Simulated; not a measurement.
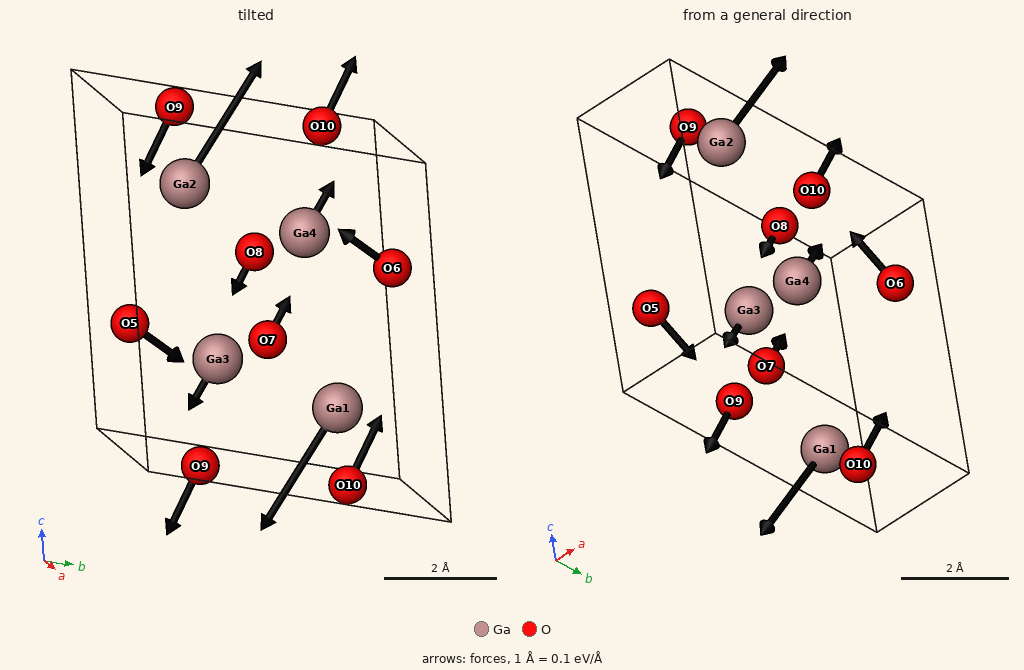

An orthographic spheres-only view of the structure, slightly off an axis and from a general direction. The cell (the run's own, in a reduced setting) is outlined; an atom on or near a face, edge or corner is repeated at each equivalent position. The arrows are the computed forces on the atoms.

System: Ga₂O₃. Theory: DFT PBE, scalar-relativistic, plane waves, PAW. Numerical settings: a 420 eV plane-wave basis, k-points about 0.21 Å⁻¹ apart, Gaussian smearing of 0.05 eV, no spin polarisation.

> Has this structure been optimised to equilibrium?

No. The atoms still feel forces of up to about 0.22 eV/Å, far above a usual threshold of 0.01 to 0.03 eV/Å.

> Which atom is pushed hardest?

Ga1 and Ga2, about 0.22 eV/Å.

Source of the structure: a measured structure from the Crystallography Open Database. The cell was then strained or its atoms displaced on purpose. A calculation with the program used it as input.

Timing: the PBE single point behind this (10 atoms in its input) took 30 s of wall time on 2 threads of Arm Neoverse V2, with a peak memory of 0.88 GiB. The host was shared, and the program was a development build.
